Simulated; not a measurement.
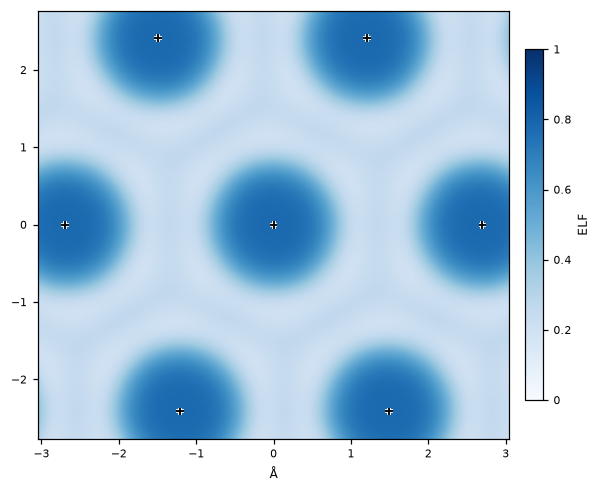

The ELF on a plane through atoms (crosses mark nuclei in the plane).

The calculation used DFT r2SCAN, scalar-relativistic, plane waves, PAW.

Candidates:
A. Rh, a = 4.01 Å, b = 4.01 Å, c = 2.70 Å, α = 90.00°, β = 138.01°, γ = 90.00°. Space group I4/mmm; a cell that goes back to a database of computed crystals (as listed there, or changed since), not necessarily the ambient phase; computed pressure about −13 GPa in this cell; computed without spin polarisation.
B. BaTiO3, a = 4.03 Å, b = 4.03 Å, c = 3.87 Å, α = 90.00°, β = 90.00°, γ = 90.00°. Space group P4/mmm; a structure from a database of computed crystals, not necessarily the ambient phase; changed on purpose from its base cell (uniaxial strain along a, b, c and atoms relaxed: -3.0 %); computed pressure about 3 GPa in this cell; computed without spin polarisation.

### Which candidate gave the map?

Candidate A: Rh on the (110) plane of the calculation cell, which holds Rh. Rh–Rh (2.70 Å): the ELF is about 0.25 at the midpoint; no shared electron pair shows on this line. Rh–Rh (2.84 Å): the ELF is about 0.25 at the midpoint: no shared electron pair shows on this line.

Time and hardware: of two timed runs behind this (r2SCAN cell relaxation; inputs of 2 to 5 atoms), the shorter took 16 s of wall time and the longer 79 s, on 1 to 8 threads of Arm Neoverse V1 or Arm Neoverse V2. The hosts were shared, so the times are rough. The program was a development build.
